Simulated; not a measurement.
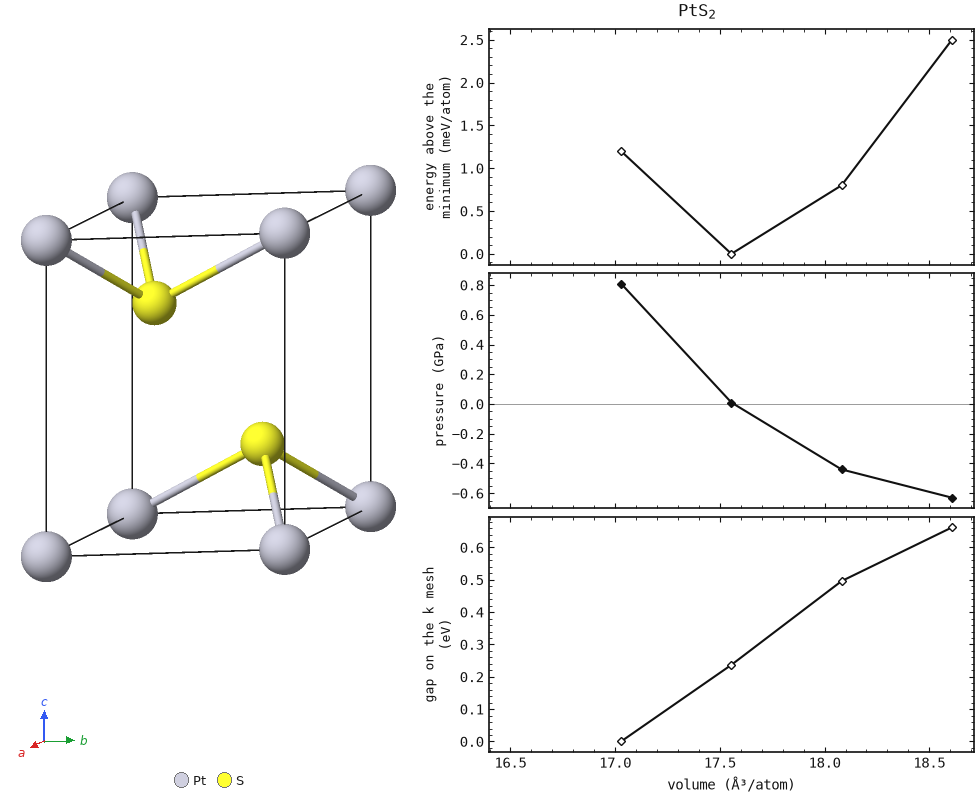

The picture above shows the energy above the minimum, pressure and gap on the k mesh against volume for PtS₂, space group P-3m1 (No. 164). The conventional cell is drawn beside the plot.

Cell as given: a = 3.572 Å, b = 3.572 Å, c = 4.767 Å, α = 90.00°, β = 90.00°, γ = 120.00°; 3 atoms.

How it was computed, with an electronic-structure code: third-order Birch-Murnaghan fit to density functional energies at scaled volumes of the given relaxed cell, shape and atoms relaxed at each volume (as far as symmetry leaves them free); energies count from the fitted minimum; plane waves with PAW datasets, Γ-centred k mesh. Level: PBEsol, no spin polarisation.

| setting | value |
| --- | --- |
| wave cutoff | 420 eV |
| k mesh | 12×12×8 |
| occupations | Gaussian |
| smearing width | 0.02 eV |

The point at volume 16.501 Å³/atom is left out of the plot. What does the calculation give there?

```tsv
volume (Å³/atom)	energy above the minimum (meV/atom)	pressure (GPa)	gap on the k mesh (eV)
16.501	6.2	2.30	0.000
```

Keep in mind: a crossing between the sampled k points may be missed; the gap is small or closes, and spin-orbit coupling could change it; narrow smearing for a metal; pressure derivative unusual.

Wall-clock times with 3 atoms in the input, where recorded: PBEsol fixed-volume relaxation (4 runs), 26 to 35 s each on one thread of Intel Xeon Platinum 8488C (Sapphire Rapids); PBEsol cell relaxation, 44 s on one thread of Arm Neoverse V2. This isn't a like-for-like benchmark. The hosts were shared with other jobs. The program was a development build.
